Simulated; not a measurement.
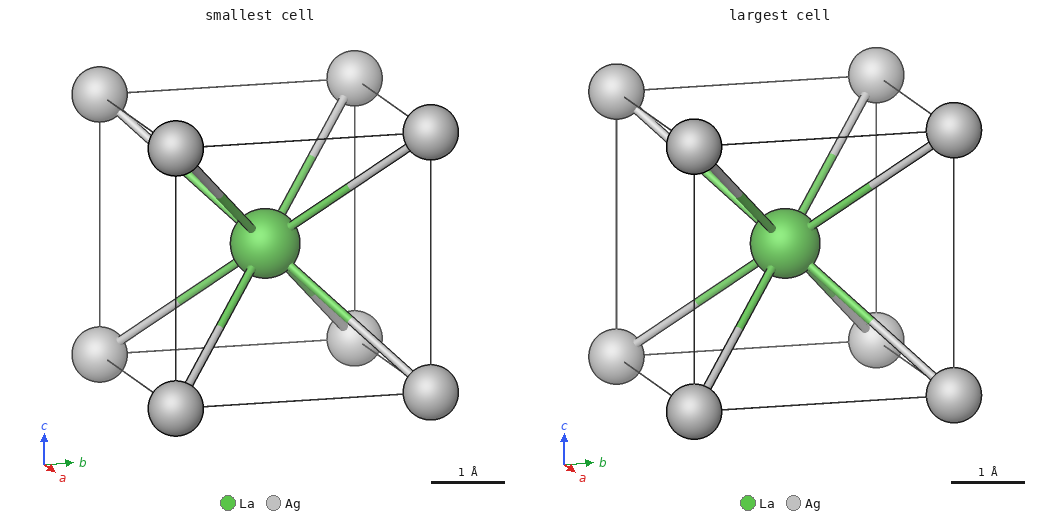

LaAg, caesium chloride (CsCl, B2) type, space group Pm-3m (No. 221), relaxed (cell and atoms, zero pressure) with four choices of dispersion term on top of PBEsol; the smallest and the largest of the relaxed conventional cells are drawn to one scale (sticks follow a distance rule). The start was a structure as deposited in the Crystallography Open Database.

Alike in all runs: unnamed code; functional PBEsol; potentials built-in PAW; cutoff 420 eV; k mesh 7 × 7 × 7 on the run's cell of 2 atoms; occupations fermi-dirac, width 0.05 eV; no spin polarisation; no spin-orbit coupling. All runs are metallic.

| level | volume (Å³/atom) | a (Å) |
| --- | --- | --- |
| D3(BJ)-ATM | 25.16 | 3.692 |
| D3(BJ) | ? | ? |
| none | 26.40 | 3.751 |
| D4 | 25.78 | 3.722 |

Question: Fill in the row of D3(BJ).

Answer: Volume 24.94 Å³/atom; a 3.681 Å. That is the smallest volume of all.

Question: Order the levels by the relaxed volume, smallest first.

Answer: D3(BJ) (24.94 Å³/atom), D3(BJ)-ATM (25.16 Å³/atom), D4 (25.78 Å³/atom), none (26.40 Å³/atom). Rows within a few tenths of a per cent can't be told apart.

Caveat: the plane-wave basis is chosen anew once the cell has moved, so the energies of steps on either side of that aren't comparable; pairwise dispersion terms can overbind metals strongly.

Cost: 4 timed runs behind this (inputs of 2 atoms) took 2 to 2.5 s of wall time each, on 2 threads of Intel Xeon 6975P-C (Granite Rapids). For example: PBEsol cell relaxation, 2 s; PBEsol+D4 cell relaxation, 2.1 s; PBEsol+D3(BJ) cell relaxation, 2.4 s. The times give a sense of scale, and aren't a controlled comparison. The hosts were shared, and the program was a development build.
